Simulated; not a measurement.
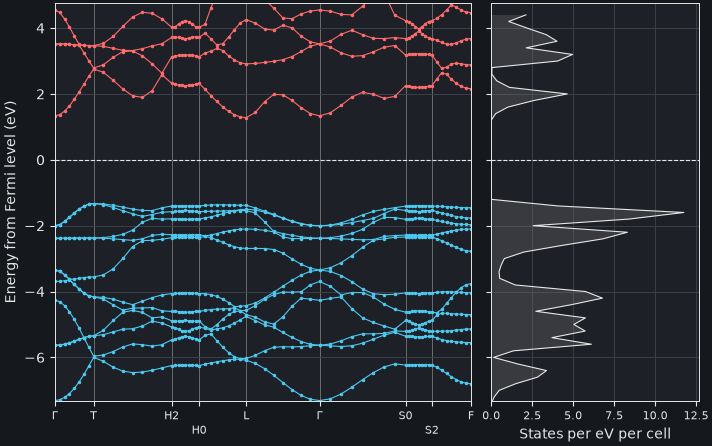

Band structure and density of states. Energies are counted from the Fermi level. The path runs straight from each named point to the next.

> Which system does the plot belong to?
A. YCuO₂, space group R-3m, 4 atoms in the cell; PBEsol
B. LuNiC₂, space group Amm2 (No. 38), 4 atoms in the cell; PBE, no spin polarisation
C. Na₃N, space group Pm-3m, 4 atoms in the cell; r2SCAN

A. The material is gapped. The gap along this path is 2.61 eV, from the valence-band top at T to the conduction-band bottom at L; the smallest direct gap, at L, is only slightly larger at 2.66 eV. Two bands meet at the valence-band top at T: it is doubly degenerate (spin aside). The top valence band spans 0.7 eV and the lowest conduction band 1.5 eV. A rhombohedral lattice: the path Γ–T–H2–H0–L–Γ–S0–S2–F runs through the special points of its Brillouin zone.

Method: DFT, PBEsol, PAW with the program's default frozen-core files, scalar-relativistic, no spin polarisation, 10×10×10 k mesh, Fermi-Dirac smearing of 0.03 eV.

Run times: 3 timed runs behind this (inputs of 4 atoms) took 34 s to 6.2 min of wall time each, on one thread (processor not recorded). Launch command of the longest: `dft run input.yaml --threads 1 --pin off --max-ram 3072MiB --backend cpu --events-out ev --progress --plain --runs-dir out`. The program was a development build.
